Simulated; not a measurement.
# ZrSiO4 (Zircon) (I4_1/amd): reference runs, part 2 of 2

The steps go on from the part before.

**9. Single point, PBE, 11.32 Å³/atom (volume scaled by 1.04)**

input.yaml

```yaml
crystal:
  lattice:
    - [-3.3469720905, 3.3469720905, 3.0303597768]
    - [3.3469720905, -3.3469720905, 3.0303597768]
    - [3.3469720905, 3.3469720905, -3.0303597768]
  atoms:
    - { symbol: Zr, position: [0.0, 0.0, 0.0] }
    - { symbol: Zr, position: [0.75, 0.25, 0.5] }
    - { symbol: Si, position: [0.5, 0.5, 0.0] }
    - { symbol: Si, position: [0.25, 0.75, 0.5] }
    - { symbol: O, position: [0.6797, 0.4958, 0.8161] }
    - { symbol: O, position: [0.2458, 0.9297, 0.3161] }
    - { symbol: O, position: [0.6797, 0.8636, 0.1839] }
    - { symbol: O, position: [0.6136, 0.9297, 0.6839] }
    - { symbol: O, position: [0.0703, 0.3864, 0.3161] }
    - { symbol: O, position: [0.5042, 0.3203, 0.1839] }
    - { symbol: O, position: [0.0703, 0.7542, 0.6839] }
    - { symbol: O, position: [0.1364, 0.3203, 0.8161] }
hamiltonian:
  xc: pbe
  pseudopotentials: { kind: paw }
kpoints:
  mp_grid: { grid: [6, 6, 6] }
scf:
  occupations: { method: fermi_dirac, width: 0.05 }
output:
  forces: true
  stress: true
  eigenvalues: true
```

Potentials or basis: built-in PAW.

Launch:

```bash
dft run input.yaml --threads 4 --pin off --max-ram 10240MiB --backend cpu --events-out ev --progress --plain --runs-dir out
```

The log of the run:

```text
Warning: RAYON_NUM_THREADS=4 ignored (pool sized by the plan → 4); use --threads N
Engine: dft, aarch64-unknown-linux-gnu
Pseudopotentials: kind: paw
Pseudopotential: Zr, paw, valence charge 12, recommended cutoff 420 eV (normal), Zr.paw
Pseudopotential: Si, paw, valence charge 4, recommended cutoff 420 eV (normal), Si.paw
Pseudopotential: O, paw, valence charge 6, recommended cutoff 420 eV (normal), O.paw
Functional definition: PBE
  parameter kappa = 0.804
[... 56 lines left out ...]
  atom   6  O      0.00000000     0.03884127     0.02653361
  atom   7  O     -0.03884127     0.00000000     0.02653361
  atom   8  O      0.00000000    -0.03884127     0.02653361
  atom   9  O      0.03884127     0.00000000    -0.02653361
  atom  10  O      0.00000000    -0.03884127    -0.02653361
  atom  11  O     -0.03884127     0.00000000    -0.02653361
  atom  12  O      0.00000000     0.03884127    -0.02653361
  max |Σ_I F_I| component: 2.08e-17 eV/Å
--- Stress (GPa, compression-positive) ---
       -2.074891       0.000000       0.000000
        0.000000      -2.074891       0.000000
       -0.000000       0.000000      -3.288958
  P = ⅓ Tr σ = -2.4796 GPa (-24.796 kbar)
--- Band table (eV; the first three rows and the last of 30) ---
  k-point 0: bands = ["-40.2320", "-40.2089", "-18.4268", "-18.4268", "-18.3204", "-18.2841", "-18.1885", "-18.1885", "-11.2045", "-10.3744", "-9.5435", "-9.3848", "-9.0055", "-9.0055", "-8.8736", "-8.8736", "0.3191", "1.8011", "2.0123", "2.5400", "2.5400", "3.1279", "3.6446", "3.7679", "4.5696", "4.5740", "4.5740", "4.7628", "5.2161", "5.2161", "6.0778", "6.0778", "6.7903", "6.7903", "6.8437", "6.9193", "7.0343", "7.0343", "7.0747", "7.6002", "12.3393", "12.7087", "12.7493", "12.7493", "13.5132", "13.6599", "13.8727", "14.0195", "14.0195"]
  k-point 1: bands = ["-40.2305", "-40.2105", "-18.4346", "-18.4128", "-18.3137", "-18.2941", "-18.2069", "-18.1772", "-11.1138", "-10.3773", "-9.5005", "-9.3653", "-9.0566", "-9.0361", "-8.9611", "-8.9190", "0.5125", "1.9195", "2.1734", "2.5109", "2.5257", "3.3582", "3.7914", "3.9351", "4.0092", "4.2372", "4.7543", "5.0325", "5.0961", "5.1201", "6.0492", "6.1529", "6.7021", "6.7154", "6.7808", "6.7961", "6.8522", "6.8985", "7.0721", "7.4899", "12.2775", "12.5528", "12.7397", "12.7499", "13.6177", "13.7851", "13.8143", "14.1363", "14.1399"]
  k-point 2: bands = ["-40.2262", "-40.2147", "-18.4352", "-18.3734", "-18.3670", "-18.2549", "-18.2430", "-18.1739", "-10.8762", "-10.4240", "-9.3835", "-9.3097", "-9.1673", "-9.1406", "-9.1139", "-9.0410", "1.0219", "2.0216", "2.6014", "2.6116", "2.6388", "3.4739", "3.6442", "3.6457", "4.1123", "4.2661", "4.5428", "4.7790", "5.1874", "5.4323", "5.6796", "6.2221", "6.3474", "6.3775", "6.5395", "6.7286", "6.7509", "6.8159", "7.0098", "7.2311", "12.2013", "12.3029", "12.8163", "12.8495", "13.4108", "13.4689", "14.1935", "14.3437", "15.0148"]
  k-point 29: bands = ["-40.2205", "-40.2205", "-18.4443", "-18.4443", "-18.3044", "-18.3044", "-18.1743", "-18.1743", "-10.7563", "-10.7563", "-9.5159", "-9.5159", "-8.9671", "-8.9671", "-8.9220", "-8.9220", "0.8856", "0.8856", "2.7333", "2.7333", "2.9976", "2.9976", "4.0923", "4.0923", "4.5785", "4.5785", "4.8034", "4.8034", "5.7566", "5.7566", "5.9137", "5.9137", "6.1107", "6.1107", "6.3240", "6.3240", "6.5334", "6.5334", "6.8065", "6.8065", "12.8291", "12.8291", "13.1470", "13.1470", "13.1901", "13.1901", "13.9928", "13.9928", "14.7025"]
```

Wall time 3.2 s (4 threads of Arm Neoverse V1, shared host); peak memory 0.58 GiB.

What came out:

| Item | Value |
| --- | --- |
| Free energy | -14196.4267 eV |
| Pressure | -2.5 GPa |
| Largest force | 0.047 eV/Å |
| Band gap on the k mesh | 4.54 eV, indirect (least direct gap 4.74 eV) |

Caveat: the pressure holds a Pulay correction of +0.7 GPa for the finite cutoff.

**10. Single point, PBE, 11.53 Å³/atom (volume scaled by 1.06)**

Edit input.yaml of step 9 so:

```diff
@@ -2,5 +2,5 @@
   lattice:
-    - [-3.3469720905, 3.3469720905, 3.0303597768]
-    - [3.3469720905, -3.3469720905, 3.0303597768]
-    - [3.3469720905, 3.3469720905, -3.0303597768]
+    - [-3.3682909589, 3.3682909589, 3.0496619519]
+    - [3.3682909589, -3.3682909589, 3.0496619519]
+    - [3.3682909589, 3.3682909589, -3.0496619519]
   atoms:
@@ -29 +29,5 @@
   eigenvalues: true
+  write_density: true
+  write_potential: true
+  elf: true
+  volumetric_format: npy
```

Launch:

```bash
dft run input.yaml --threads 4 --pin off --max-ram 10240MiB --backend cpu --events-out ev --progress --plain --runs-dir out
```

It took 4.7 s on 4 threads of Arm Neoverse V1, shared host; peak memory 0.59 GiB.

The run converged. Its results:

| Item | Value |
| --- | --- |
| Free energy | -14196.3538 eV |
| Pressure | -6.4 GPa |
| Largest force | 0.187 eV/Å |
| Band gap on the k mesh | 4.44 eV, indirect (least direct gap 4.63 eV) |

Caveat: the pressure holds a Pulay correction of +0.7 GPa for the finite cutoff.

**11. Equation of state, PBE**

Potentials or basis: built-in PAW.

This step only gathers the single runs of the series.

Results:

```yaml
Equilibrium_volume: 11.19 Å³/atom
Bulk_modulus_at_fixed_shape_and_positions: 225 GPa
Pressure_derivative_of_the_bulk_modulus: 4.2
```

Energy against volume, from the lowest point:
| volume (Å³/atom) | energy (meV/atom) |
| --- | --- |
| 10.228 | 67.25 |
| 10.445 | 38.60 |
| 10.663 | 18.36 |
| 10.880 | 5.72 |
| 11.098 | 0.00 |
| 11.316 | 0.44 |
| 11.533 | 6.51 |

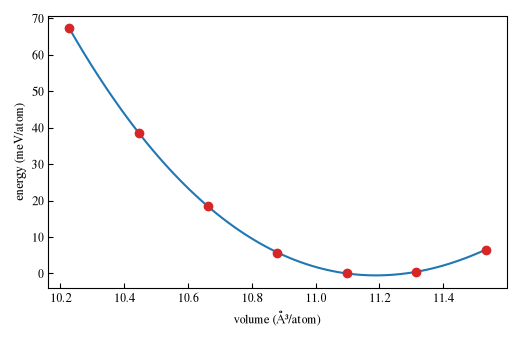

The points and the Birch-Murnaghan fit.

Caveat: the cell was scaled at fixed shape and fractional positions, which overstates the stiffness of a crystal with free parameters, most of all of layers and chains.

**12. Overview**

```tsv
task	cell	gap on the mesh (eV)	pressure (GPa)	largest force (eV/Å)
single point	as given	4.74	6.7	0.33
single point	atoms moved at random, drawn with an rms of 0.05 Å	4.80	6.7	3.37
equation of state	as given	-	-	-
```

Alike in all rows: level PBE; potentials or basis built-in PAW; no spin polarisation; k mesh 6 × 6 × 6; cutoff (eV) 420; smearing fermi-dirac 0.05 eV.

Caveats: the cell was scaled at fixed shape and fractional positions, which overstates the stiffness of a crystal with free parameters, most of all of layers and chains (some runs).

Total energies depend on the potentials used, so only differences within one code and one set of settings carry meaning.
